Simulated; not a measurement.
**RbCl: single-point calculation**

RbCl (Fm-3m, 2 atoms in the cell), computed with DFT, LDA, PAW with the program's default frozen-core files, scalar-relativistic; levels at fixed fractional wave vectors of a strained or displaced cell, no spin polarisation.

The structure derives from an entry of the Crystallography Open Database. It belongs to a series of runs on one base structure; here: unstrained, PAW files.

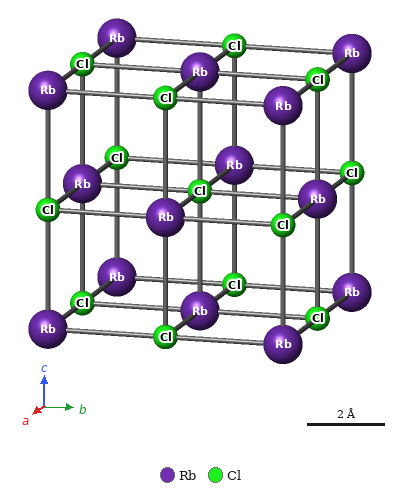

The structure as given in the input (ball-and-stick view of the cell 4 times as large as that of the calculation, set on its symmetry axes, seen slightly off an axis). An atom can appear more than once, as a periodic image.

## Input file
```yaml
crystal:
  lattice:
    - [0.0, 3.18854190311, 3.18854190311]
    - [3.18854190311, 0.0, 3.18854190311]
    - [3.18854190311, 3.18854190311, 0.0]
  atoms:
    - { symbol: Rb, position: [0.0, 0.0, 0.0] }
    - { symbol: Cl, position: [0.5, 0.5, 0.5] }
kpoints:
  mp_grid: { grid: [6, 6, 6] }
scf:
  occupations: { method: fixed }
  convergence: { dr2_threshold: 1.0e-10 }
hamiltonian:
  xc: lda
  pseudopotentials: { kind: paw }
output:
  forces: true
  stress: true
  eigenstates:
    kpoints:
      - [0.0, 0.0, 0.0]
      - [-0.5, 0.0, -0.5]
      - [0.0, -0.5, -0.5]
      - [-0.5, -0.5, 0.0]
      - [-0.5, 0.0, 0.0]
      - [0.0, -0.5, 0.0]
      - [0.0, 0.0, -0.5]
      - [-0.5, -0.5, -0.5]
  eigenvalues: true
```

Launched with:
```bash
dft run input.yaml --threads 1 --pin off --max-ram 3072MiB --backend cpu --events-out ev --progress --plain --runs-dir out
```

## The program's output
```
Engine: dft, aarch64-unknown-linux-gnu
Pseudopotentials: kind: paw
Pseudopotential: Rb, paw, valence charge 9, recommended cutoff 420 eV (normal), Rb.paw
Pseudopotential: Cl, paw, valence charge 7, recommended cutoff 420 eV (normal), Cl.paw
Functional definition: SPW92
  exchange = slater_x
  correlation = pw_c
Crystal: 2 atoms, lattice volume = 64.835 Å³
Basis set: ecut = 420 eV, 1243 PW (Γ)
Bands: 12, of which v1, the nominal top of the filled ones, is band 8 counted from 1 (7 counted from 0)
Symmetry: 48 space group operations
Space group: Fm-3m (ITA 225), of the structure as read, at distance tolerance 4.0e-5 Å
k-points: 16 of 216
Non-local potential: Rb, projectors of the file, l = 0: 3, l = 1: 2, l = 2: 2
Non-local potential: Cl, projectors of the file, l = 0: 2, l = 1: 2, l = 2: 2
PAW form: soft (Blöchl's): semilocal exchange-correlation on the pseudo side does not see the compensation charge
PAW frozen core: Rb, regenerated for the run's functional, and the local potential with it (the file was generated under x = pbe(κ = 0.804, μ = 0.2195149727645171), c = pbe(β = 0.06672455060314922))
PAW frozen core: Cl, regenerated for the run's functional, and the local potential with it (the file was generated under x = pbe(κ = 0.804, μ = 0.2195149727645171), c = pbe(β = 0.06672455060314922))
PAW one-centre angular grid: Rb, 110 points (default); XC on 64 Gauss nodes
PAW one-centre angular grid: Cl, 110 points (default); XC on 64 Gauss nodes
Initial density: superposition of atomic densities (neutral atoms: chi_scale 0, normalization atom), corrected by the library's trained network
Initial wavefunctions: pseudopotential atomic-orbital guess
Functional: x = slater, c = lda
SCF iter   1: F=—  HF=-4218.762574 eV  |F-HF|=—  |Δ(HF+E_count)|=         —  Δρ=5.91e-3  dr2=2.55e-2  ethr=1.77e-3  ⟨swp⟩=5.9  Hψ=1096  notcnv=0  defer=30
preconditioner: auto → none  [insulator: Δε(μ)=4.720 eV  Ē_g=13.618 eV  n_scr=14 (ndim 8)  ℏωp=17.3 eV  f_vac=0.072  ε∞_Penn≈2.6]
SCF iter   2: F=—  HF=-4218.755942 eV  |F-HF|=—  |Δ(HF+E_count)|=   6.63e-3  Δρ=2.76e-3  dr2=2.62e-3  ethr=1.60e-4  ⟨swp⟩=2.0  Hψ=391  notcnv=0  defer=32
SCF iter   3: F=—  HF=-4218.755251 eV  |F-HF|=—  |Δ(HF+E_count)|=   6.91e-4  Δρ=1.14e-3  dr2=4.79e-4  ethr=1.64e-5  ⟨swp⟩=2.0  Hψ=274  notcnv=0  defer=30
SCF iter   4: F=—  HF=-4218.755136 eV  |F-HF|=—  |Δ(HF+E_count)|=   1.15e-4  Δρ=4.90e-5  dr2=7.82e-7  ethr=2.99e-6  ⟨swp⟩=1.0  Hψ=192  notcnv=0  defer=30
SCF iter   5: F=—  HF=-4218.755141 eV  |F-HF|=—  |Δ(HF+E_count)|=   5.37e-6  Δρ=1.19e-5  dr2=8.59e-8  ethr=4.89e-9  ⟨swp⟩=2.2  Hψ=337  notcnv=0  defer=15
SCF iter   6: F=—  HF=-4218.755141 eV  |F-HF|=—  |Δ(HF+E_count)|=   3.49e-8  Δρ=4.27e-6  dr2=2.53e-9  ethr=5.37e-10  ⟨swp⟩=2.1  Hψ=316  notcnv=0  defer=15
SCF iter   7: F=-4218.755141 eV  HF=-4218.755141 eV  |F-HF|=1.09e-11  |Δ(HF+E_count)|=  2.54e-10  Δρ=4.37e-7  dr2=3.92e-11  ethr=1.00e-12  ⟨swp⟩=7.0  Hψ=1210  notcnv=0
SCF 1 converged in 7 iterations: F = -4218.755141 eV  dr2 = 3.92e-11
  greatest PAW one-centre occupation: 0.973 electrons in one spin orbital (limit 2), on the Rb atom at site 0 (counted from 0), in its partial waves of l = 0
```

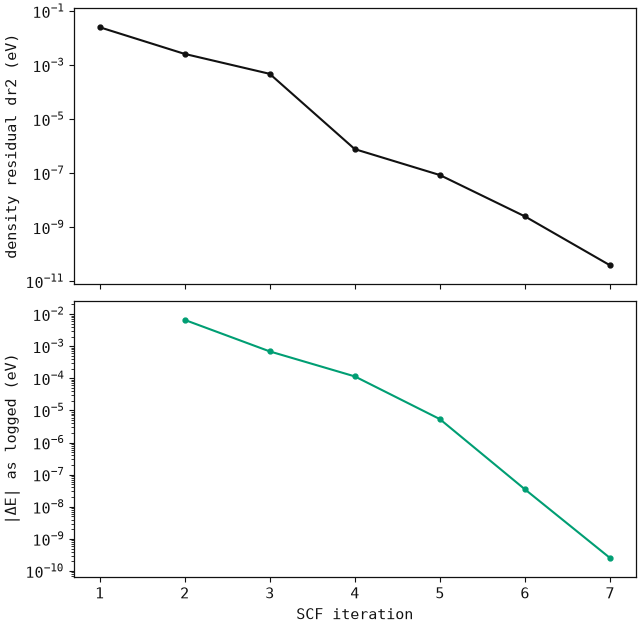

Convergence of the self-consistent field: density residual dr2 and size of the energy change against the SCF iteration. The residual falls at every step.

```
NSCF: frozen V_eff on 8 k-points
SCF converged after 7 iterations
Free energy (F): -4218.755141 eV
Harris-Foulkes:  -4218.755141 eV  (|F-HF|=1.09e-11)
Internal energy: -4218.755141 eV  (E = F + TS)
E sigma→0 (E₀):  -4218.755141 eV
Fermi energy:    1.391520 eV
--- Per-component energies (eV) ---
  E_band       = -98.233839
  E_kinetic    = 355.472588
  E_local      = -775.073430  (includes V_loc(G=0)·N_el)
  E_nonlocal   = 207.708251
  E_hartree    = 205.402032
  E_xc         = -235.880651
  E_vxc        = -259.019448  (∫ρ·V_xc dr)
  E_paw        = -3148.895772  (= ΣΔE_a)
  E_vpaw       = -38.126000  (= ΣTr[D̂ρ^β])
  E_aug_tail   = 0.000097  (compensation charges beyond the density's cutoff)
  E_ewald      = -827.950007
  E_core_change = 0.461751  (= ΣΔE_core)
  E_smearing   = -0.000000  (= −TS)
  E_closure    = 0.000000  (closes the sum)
  Σ components = -4218.755141   (vs F -4218.755141, Δ=0.00e0)
--- Forces (eV/Å), atoms counted from 1 ---
  atom   1  Rb    -0.00000000     0.00000000    -0.00000000
  atom   2  Cl     0.00000000    -0.00000000    -0.00000000
  max |Σ_I F_I| component: 1.86e-29 eV/Å
--- Stress (GPa, compression-positive) ---
        0.003804      -0.000000      -0.000000
        0.000000       0.003804       0.000000
       -0.000000       0.000000       0.003804
  P = ⅓ Tr σ = 0.0038 GPa (0.038 kbar)
--- Band table (eV; the first three rows and the last of 16) ---
  k-point 0: bands = ["-22.2643", "-10.6322", "-6.3083", "-6.3083", "-6.3083", "1.3915", "1.3915", "1.3915", "6.2410", "9.1359", "9.1359", "9.1359"]
  k-point 1: bands = ["-22.2575", "-10.6590", "-6.3121", "-6.3121", "-6.2945", "1.0593", "1.2704", "1.2704", "6.9481", "8.9453", "9.5184", "9.5184"]
  k-point 2: bands = ["-22.2438", "-10.7118", "-6.3196", "-6.3196", "-6.2676", "0.5279", "1.0451", "1.0451", "8.3654", "9.0175", "10.5871", "10.5871"]
  k-point 15: bands = ["-22.2292", "-10.6108", "-6.6443", "-6.5234", "-6.3281", "0.9379", "1.1046", "1.2111", "7.9475", "9.8478", "10.3259", "11.3950"]
```

## Results in brief

- outcome: converged
- space group (tolerance 0.01 Å): Fm-3m (225)
- electrons treated: 16
- free energy: −4218.7551 eV
- Fermi energy: 1.392 eV
- gap on the k-point mesh: 4.85 eV
- pressure: 0.00 GPa
- largest force (length of the vector): under 0.001 eV/Å
- hardware: 1 thread of Arm Neoverse V2, 24 GiB of memory available, shared host
- wall time: 1.6 s
- peak memory: 0.26 GiB
